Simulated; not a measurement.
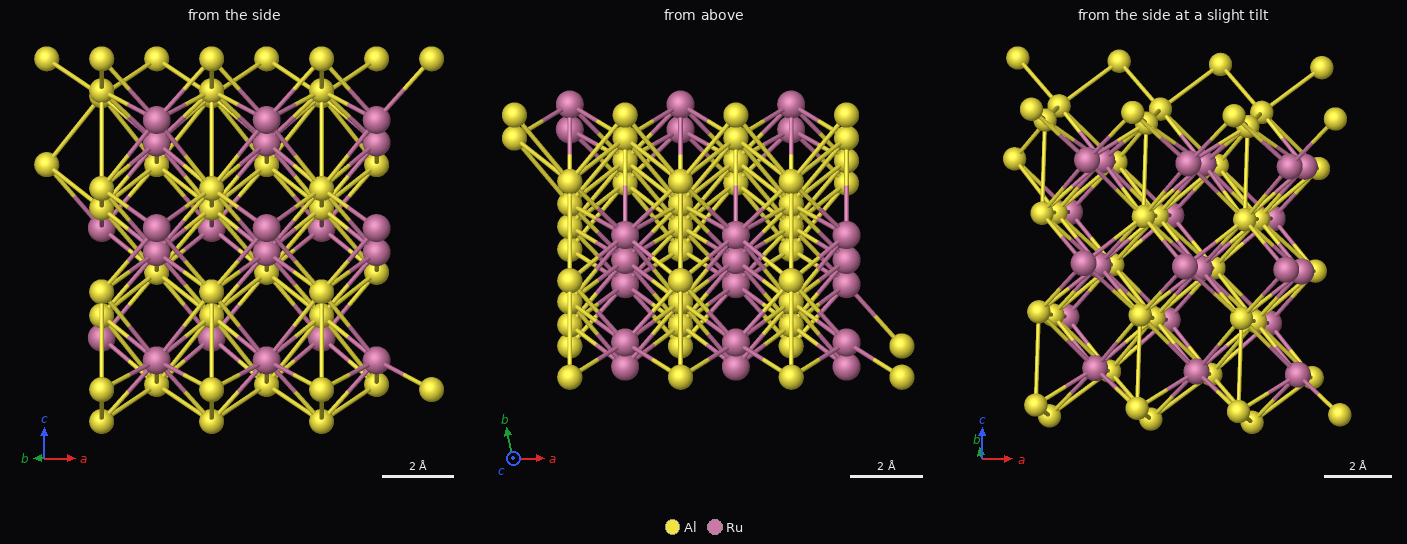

A ball-and-stick picture of a periodic slab, seen from the side, from above and from the side at a slight tilt. The surface normal points up in side views; the vacuum is left out. 3×1 cells are drawn in the plane, with atoms at the edges repeated.

The cell holds 12 Al, 6 Ru. The slab was cut from bulk Al3Ru2 (I4/mmm).

> How is each face terminated?

The top face ends in Al, the bottom face in Al. The two faces are alike.

> Read the thickness off the scale bar.

About 10 Å from the lowest to the highest atom.

> What facet is shown?

(1 0 1).

The initial geometry was a structure based on an entry of the Materials Project, from which, or from its relaxed cell, a slab was cut. The atoms were relaxed in a fixed cell with DFT PBE, scalar-relativistic, plane waves, PAW.

Time and hardware: the PBE relaxation behind this (18 atoms in its input) needed 21 min of wall time on 2 threads of Intel Xeon at 2.5 GHz (Skylake/Cascade Lake), with a peak memory of 1.5 GiB. The host was shared with other jobs. The program was a development build.
